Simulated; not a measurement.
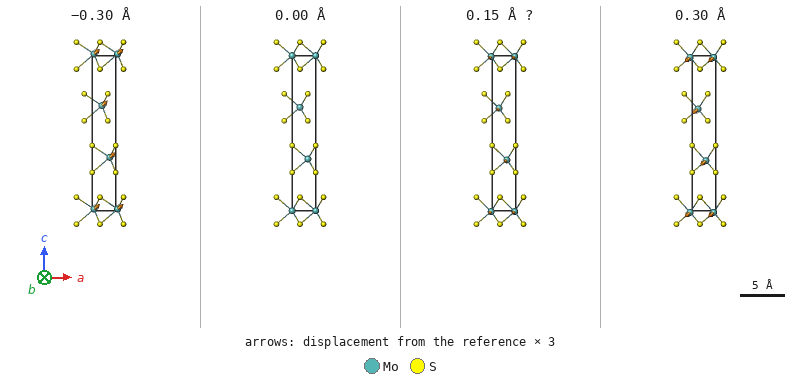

Solid MoS₂ (R3m): the whole Mo sublattice is shifted rigidly, towards the nearest copy of atom 2 (S) at 2.399 Å, all else fixed. A ball-and-stick model of the conventional cell (3 times the calculation's cell), seen along the b axis. Orange arrows: displacements from the reference. Lengths and directions refer to the drawn axes.

Level of theory: DFT PBE+D3(BJ), scalar-relativistic, plane waves, PAW. (plane-wave cutoff 420 eV; k-point mesh 12 × 12 × 12; occupations gaussian; smearing width 0.05 eV; no spin polarisation). Energies (free energies at the smearing named) are counted from the relaxed crystal.

```csv
displacement (Å),E − E(ref) (meV/cell)
−0.3000,1088
−0.2250,616
−0.1500,275
−0.0750,69
0.0000,0
0.0750,70
0.1500,?
0.2250,637
0.2625,872
0.3000,1148
```

Question: Fill in the missing row.

Answer: A straight line between the two neighbours gives 353 meV/cell. A cubic through the four nearest rows (0.0000, 0.0750, 0.2250, 0.2625) gives, with Lagrange weights, (−0.1429)(0) + (0.6000)(70) + (1.0000)(637) + (−0.4571)(872) = 280 meV/cell. The calculation gives 280 meV/cell, so the cubic is right to the digits shown and the straight line 73 meV/cell too high, as the curve bends upwards here.

The whole profile:

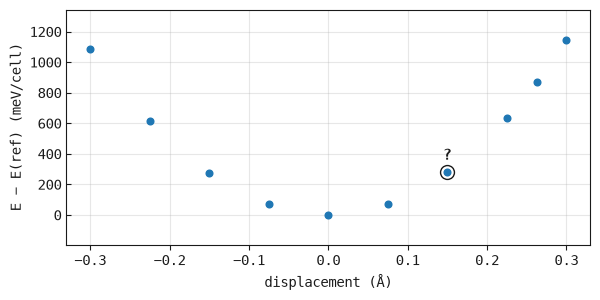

Time and hardware: 10 of the runs behind this (PBE+D3(BJ) single point; inputs of 3 atoms) needed 6.6 to 24 s of wall time each (median 16 s), on one thread of Intel Xeon 6975P-C (Granite Rapids). Launch command: `dft run input.yaml --threads 1 --pin off --max-ram 2560MiB --backend cpu --events-out ev --progress --plain --runs-dir out`. The hosts were shared, and the program was a development build.
